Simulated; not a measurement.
System: WS2.

Input file:

```
crystal:
  lattice:
    - [3.1835163552, 0.0, 0.0]
    - [-1.5917581776, 2.7570060369, 0.0]
    - [0.0, 0.0, 16.95057789]
  atoms:
    - { symbol: W, position: [0.0, 0.0, 0.0] }
    - { symbol: S, position: [0.3333333333, 0.6666666667, 0.09200051] }
    - { symbol: S, position: [0.3333333333, 0.6666666667, 0.90799949] }
hamiltonian:
  xc: pbesol
  pseudopotentials: { kind: paw }
kpoints:
  mp_grid: { grid: [10, 10, 2] }
scf:
  occupations: { method: fermi_dirac, width: 0.05 }
output:
  forces: true
  stress: true
  eigenvalues: true
  write_density: true
  write_potential: true
  elf: true
  volumetric_format: npy
```

Launched as:

```sh
dft run input.yaml --threads 2 --pin off --max-ram 5632MiB --backend cpu --events-out ev --progress --plain --runs-dir out
```

Below, planes, directions and counts refer to the conventional cell (a = 3.18 Å, b = 3.18 Å, c = 16.95 Å, α = 90.00°, β = 90.00°, γ = 120.00°).

Space group P-6m2; a cell that goes back to a database of computed crystals (as listed there, or changed since), not necessarily the ambient phase.

Theory: Kohn-Sham DFT of a periodic cell, PBEsol, built-in PAW.

Question: What will maps of the valence pseudo-density and electron localisation function show?

Answer: W–S (2.41 Å): ρ at the midpoint is about 0.63 e/Å³; the ELF peaks at about 0.85 in the valence shell of S, 0.8 Å from its nucleus, and is about 0.50 at the midpoint.

Question: Metal or insulator at this level of theory?

Answer: It is gapped, with a Kohn–Sham gap of 2.0 eV at the computed k-points (the band edges may lie off the mesh, which would make the gap smaller).

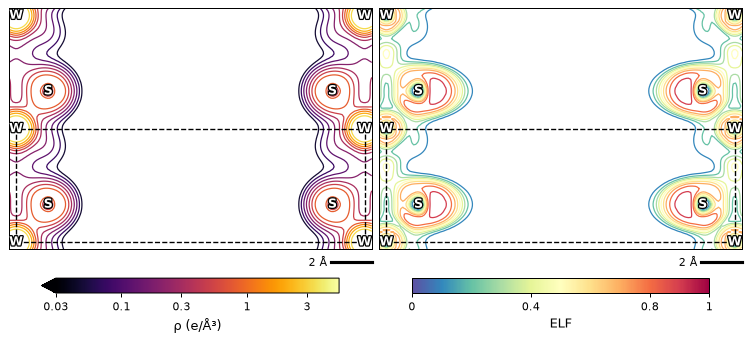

Computed valence pseudo-density and electron localisation function on the (110) plane of the conventional cell, in this order. 

In a PAW calculation such maps are meaningful between the atoms, not at the nuclei.
